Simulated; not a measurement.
**A point defect in SnO2: densities and their changes**

Supercell: a = 8.96 Å, b = 8.96 Å, c = 8.96 Å, α = 109.47°, β = 109.47°, γ = 109.47°.

These are results of an electronic-structure code, DFT PBE, scalar-relativistic, plane waves, PAW, not measurements.

Core electrons are frozen (PAW), so the maps are meaningful between the atoms, not at the nuclei.

### 1. The defect

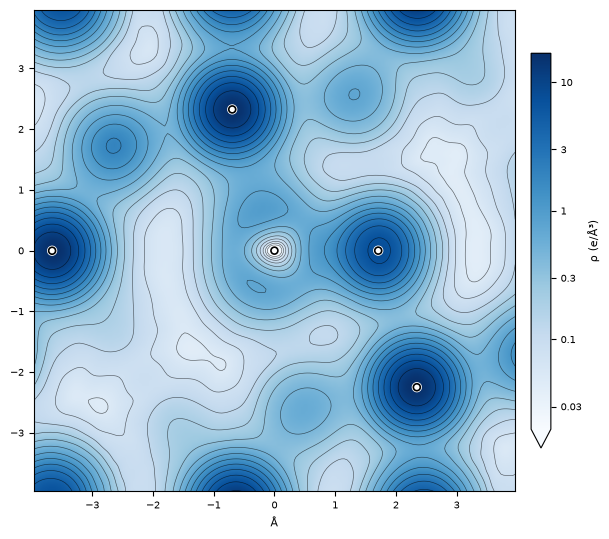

A point defect in SnO2, in a 48-site supercell (relaxed): valence pseudo-density, on a plane through the defect site (centre) and two of its neighbours; periodic copies of the defect may show near the edges. Circles mark nuclei.

Host space group Pa-3; k mesh 2×2×2, Gaussian smearing of 0.05 eV; spin-polarised. The host cell comes from a database of computed structures, not from a measurement. Periodic copies of the defect are only 9.0 Å apart, so its states may overlap. The defect started at one place with small seeded moments; other sites and spin states weren't tried.

Which defect is it: an oxygen vacancy, P on an oxygen site or interstitial H?

Answer. P on an oxygen site: the site holds an atom whose density differs from that of its host twins. Counted by group (filled d shells left out), the cell holds 1 valence electron fewer than the perfect one, and no moment. The electron count is odd, yet no moment remains: both spins share partly filled bands (by smearing, or filled at some k-points only), which isn't shown to be the ground state.

### 2. States near the Fermi level

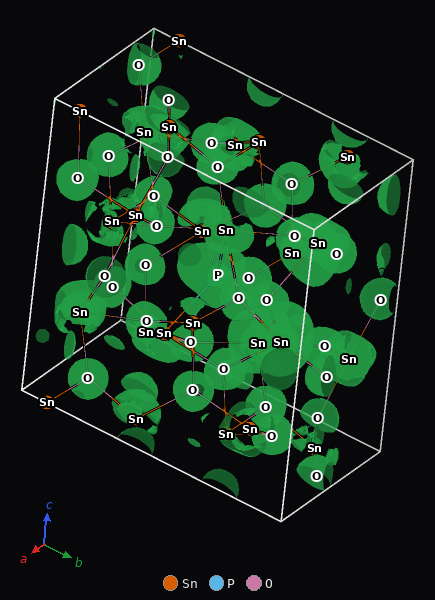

*P on an oxygen site in SnO2 (48-site supercell, relaxed). Density of the Kohn–Sham states between −0.25 and +0.25 eV from the Fermi level, scaled to one electron: green surface at 0.004 1/Å³, in the supercell (defect at the centre) seen slightly off an axis.*

Describe this state.

Answer. The summed density of these states is spread over much of the cell: about 10 % lies on the five atoms within 2.5 Å of the site, out of 48.
Shares are sums over atomic cells sized by the Bader volumes.
Projected on a minimal set of atomic orbitals, a measure other than the cells, its character is Sn 5s (40 %), O 2p (35 %) and O 2s (15 %).
The window holds 3.0 one-electron states a cell.
The perfect supercell's gap on this k mesh is 0.6 eV (semilocal functionals narrow gaps, and a coarse mesh can miss the band edges).
The defect cell has no gap at its Fermi level, and these states belong to a host band.

### 3. Changing the charge

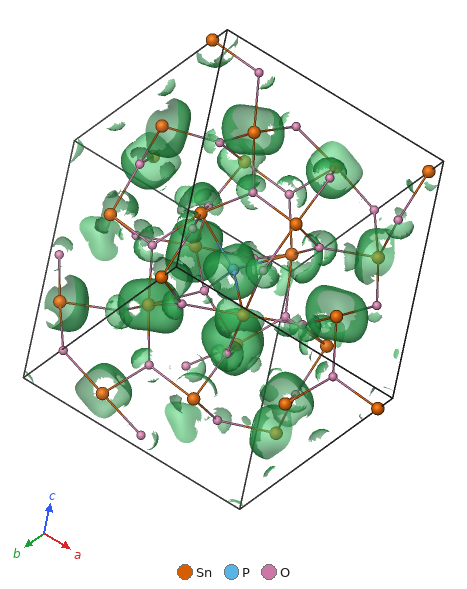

P on an oxygen site in SnO2 (48-site supercell, charge −1 at the neutral defect's positions). Change of density from the neutral defect, for each electron added, positive where density is gained: green surfaces at +0.004, none at −0.004 1/Å³, in the supercell (defect at the centre) seen at an oblique angle (the regions close to the nuclei are left out). Cores are masked to 0.9 Å (Sn), 0.8 Å (P) and 0.6 Å (O).

Host space group Pa-3; k mesh 2×2×2, Gaussian smearing of 0.05 eV; spin-polarised; the charge is compensated by a uniform background, with no correction for the cell's size. The P atom has relaxed 0.6 Å away from where it was put; distances are from its end position. The host cell comes from a database of computed structures, not from a measurement. Periodic copies of the defect are only 9.0 Å apart, so its states may overlap. The defect started at one place with small seeded moments; other sites and spin states weren't tried.

Where does the charge come from or go?

Answer. The map is the change of the whole density, so it holds the host's screening as well as the carrier: under 10 % of it stands above the even share that like atoms far from the site hold, and about 10 % lies on the five atoms within 2.5 Å of the site, out of 48. Shares are sums over atomic cells sized by the Bader volumes. Neither charge state keeps a moment in this calculation; in the one with an odd electron count both spins share partly filled bands, which isn't shown to be the ground state. The charged cell has no gap at its Fermi level and the moment changes by less than the charge: the charge is exchanged largely with partly filled bands or levels, so in this small cell it isn't a clean charge state of the defect, whatever the isolated defect does. The neutral cell has no gap at its Fermi level: its highest electrons sit in a partly filled band, so moments needn't be whole; PBE's narrow gaps, its spreading of carriers and the small cell can add to this.

Time and hardware: 5 timed runs behind this (inputs of 48 atoms) needed 13 s to 15 min of wall time each (median 5.8 min), on 4 threads of Arm Neoverse N1. Launch command: `dft run input.yaml --threads 4 --pin off --max-ram 10240MiB --backend cpu --events-out ev --progress --plain --runs-dir out`. The machines were shared, so the times are rough. The program was a development build.
